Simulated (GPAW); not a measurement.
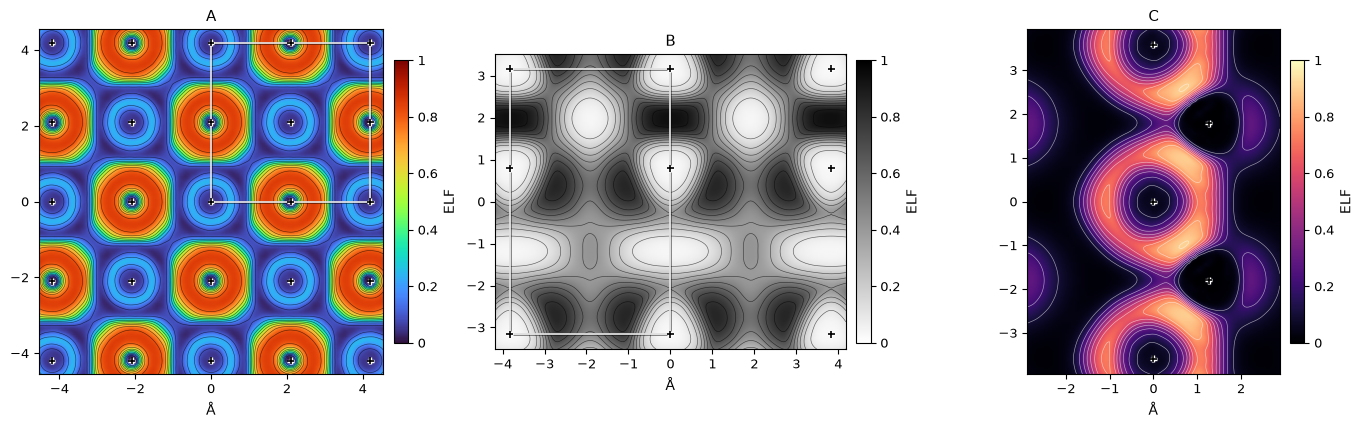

The ELF of 3 systems, each on a plane through atoms (crosses mark nuclei in the plane).

Theory: GPAW 26.7.0, Kohn-Sham DFT of a periodic cell, PBEsol, PAW data sets made by gpaw-setup for the functional.

System 1: BeSe, the (011) plane of the conventional cell. Space group F-43m; computed pressure about 3 GPa in this cell.

```yaml
crystal:
  lattice:
    - [5.07000, 0.00000, 0.00000]
    - [0.00000, 0.00000, -5.07000]
    - [0.00000, 5.07000, 0.00000]
  atoms:
    - { symbol: Se, position: [0.75000, 0.75000, 0.25000] }
    - { symbol: Se, position: [0.25000, 0.75000, 0.75000] }
    - { symbol: Se, position: [0.25000, 0.25000, 0.25000] }
    - { symbol: Se, position: [0.75000, 0.25000, 0.75000] }
    - { symbol: Be, position: [0.50000, 0.50000, 0.00000] }
    - { symbol: Be, position: [0.00000, 0.50000, 0.50000] }
    - { symbol: Be, position: [0.00000, 0.00000, 0.00000] }
    - { symbol: Be, position: [0.50000, 0.00000, 0.50000] }
```

System 2: Si, the (010) plane of the conventional cell. Space group P6₃/mmc; a cell that goes back to a database of computed crystals (as listed there, or changed since), not necessarily the ambient phase.

```xyz
4
Lattice="3.8313 0.0000 0.0000 -1.9157 3.3180 0.0000 0.0000 0.0000 6.3326" Properties=species:S:1:pos:R:3 pbc="T T T"
Si    1.9157    1.1060    5.9336
Si    0.0000    2.2120    2.7673
Si    1.9157    1.1060    3.5653
Si    0.0000    2.2120    0.3990
```

System 3: MgO, the (001) plane of the conventional cell. Space group Fm-3m; a cell that goes back to a database of computed crystals (as listed there, or changed since), not necessarily the ambient phase; computed pressure about 3 GPa in this cell.

```cif
data_structure
_symmetry_space_group_name_H-M 'P 1'
_symmetry_Int_Tables_number 1
_cell_length_a 4.1940
_cell_length_b 4.1940
_cell_length_c 4.1940
_cell_angle_alpha 90.000
_cell_angle_beta 90.000
_cell_angle_gamma 90.000
_cell_volume 73.77
loop_
_atom_site_label
_atom_site_type_symbol
_atom_site_fract_x
_atom_site_fract_y
_atom_site_fract_z
_atom_site_occupancy
Mg1 Mg 0.00000 0.00000 0.00000 1
Mg2 Mg 0.50000 0.50000 0.00000 1
Mg3 Mg 0.50000 0.00000 0.50000 1
Mg4 Mg 0.00000 0.50000 0.50000 1
O1 O 0.50000 0.00000 0.00000 1
O2 O 0.00000 0.50000 0.00000 1
O3 O 0.00000 0.00000 0.50000 1
O4 O 0.50000 0.50000 0.50000 1
```

Which map belongs to which system?

Panel A is system 3, MgO: the plane holds Mg and O. Mg–O (2.10 Å): the ELF peaks at about 0.85 in the valence shell of O, 0.6 Å from its nucleus, and is about 0.35 at the midpoint (a closed-shell, largely ionic contact). Panel B is system 2, Si: the plane holds Si. Si–Si (2.37 Å): the ELF peaks at about 0.95 between the atoms, as expected for a shared electron pair. Panel C is system 1, BeSe: the plane holds Se and Be. Be–Se (2.20 Å): the ELF peaks at about 0.90 between the atoms: a shared but strongly polarised pair.

Time and hardware: 3 timed runs behind this (PBEsol single point; inputs of 2 to 4 atoms) took 14 to 63 s of wall time each, on one thread of various Arm Neoverse and Intel Xeon processors. The hosts were shared, so the times are rough.
